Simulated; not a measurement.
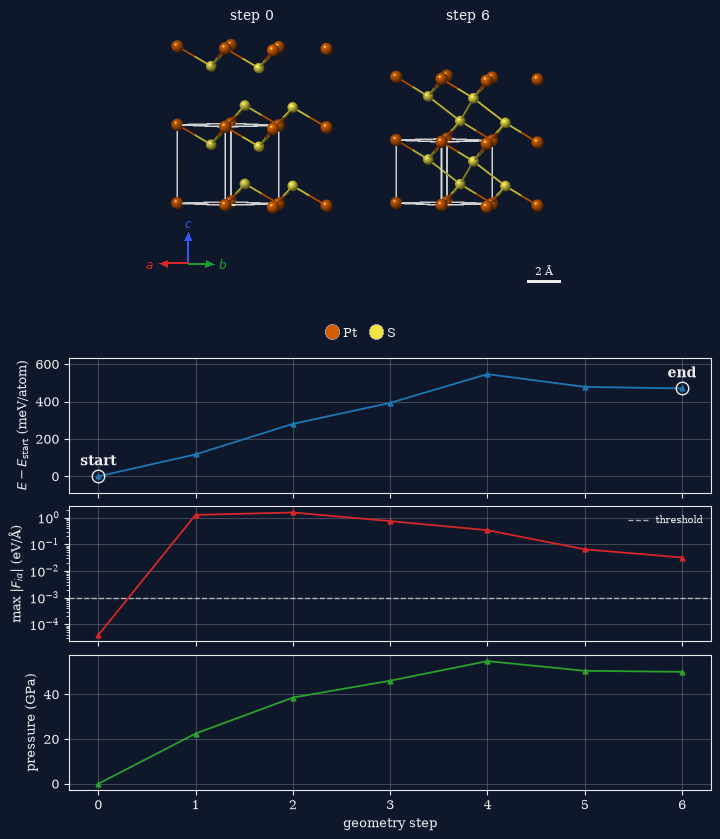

First and last geometry of a relaxation of a crystal of PtS₂ (set up in P-3m1), with the history of the run. The picture is a ball-and-stick view of the cell of the calculation, repeated 1 × 2 × 2 with one cell outlined, seen from a free direction.

Case: relaxed at 50 GPa.

Level of theory: DFT PBEsol, scalar-relativistic, plane waves, PAW.

Input file:
```yaml
crystal:
  lattice:
    - [3.5716654603, 0.0, 0.0]
    - [-1.7858327301, 3.0931530224, 0.0]
    - [0.0, 0.0, 4.767898781]
  atoms:
    - { symbol: Pt, position: [0.0, 0.0, 0.0] }
    - { symbol: S, position: [0.3333333333, 0.6666666667, 0.2509787592] }
    - { symbol: S, position: [0.6666666667, 0.3333333333, 0.7490212408] }
basis:
  ecutwfc: 420
kpoints:
  mp_grid: { grid: [12, 12, 8] }
hamiltonian:
  xc: pbesol
scf:
  occupations: { method: gaussian, width: 0.02 }
output:
  forces: true
  stress: true
  eigenvalues: true
relax:
  adjacent_minimum: "off"
  f_tol: 0.001
  max_steps: 60
  cell: { stress_tol: 0.02, p_target: 50.0 }
```

Run as
```bash
dft run input.yaml --threads 1 --pin off --max-ram 1228MiB --backend cpu --events-out ev --progress --plain --runs-dir out
```

Q: What do the curves and the structures tell?

A: The run was cut off at its time limit before it had confirmed the relaxation, so the last structure need not be the relaxed one. The energy rises by 470 meV per atom in 6 geometry steps. With the target pressure of 50 GPa, the enthalpy E + pV changes by −1060 meV per atom. Pressure: −0.01 GPa at the start and 50.10 GPa at the end. The largest moves relative to the cell, 0.21 Å, are those of S2 and S3. S2 goes along +c. Pt stays in place. The volume changes by −27.9 %, with a = b 3.572 → 3.380 Å (−5.4 %), c 4.768 → 3.837 Å (−19.5 %). Some distances before and after: S2–S3 3.145 → 2.454 Å, Pt1–S2 2.384 → 2.278 Å. The space group stays P-3m1 (No. 164). The run took 85 s on 1 thread of Arm Neoverse N1, on a shared host, peak memory 0.4 GiB.
